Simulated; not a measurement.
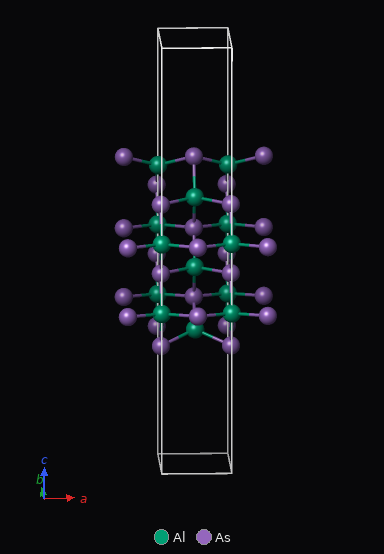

Ball-and-stick representation of a periodic structure, projected from the side at a slight tilt. The wireframe shows the simulation cell. Some neighbours outside the box are added.

AlAs, a = 4.05 Å, b = 5.73 Å, c = 25.13 Å, α = 90.00°, β = 90.00°, γ = 90.00°.

The calculation used DFT PBE, scalar-relativistic, plane waves, PAW, with a kinetic-energy cutoff of 420 eV, k-point mesh 7×5×1, Gaussian smearing of 0.05 eV, no spin polarisation.

### Classify it as metallic or gapped, with the value.

A semiconductor at this level, with a gap of 1.08 eV on the k-mesh (the true edges may lie between mesh points, so the gap can be somewhat smaller).

Its origin is a structure based on an entry of the Crystallography Open Database, from which, or from its relaxed cell, a slab was cut. The atoms were relaxed in a fixed cell with DFT PBE, scalar-relativistic, plane waves, PAW.

Cost: the PBE relaxation behind this (12 atoms in its input) took 9.6 min of wall time on one thread of Intel Xeon at 2.5 GHz (Skylake/Cascade Lake), with a peak memory of 0.84 GiB. The host was shared, so the time is rough. The program was a development build.
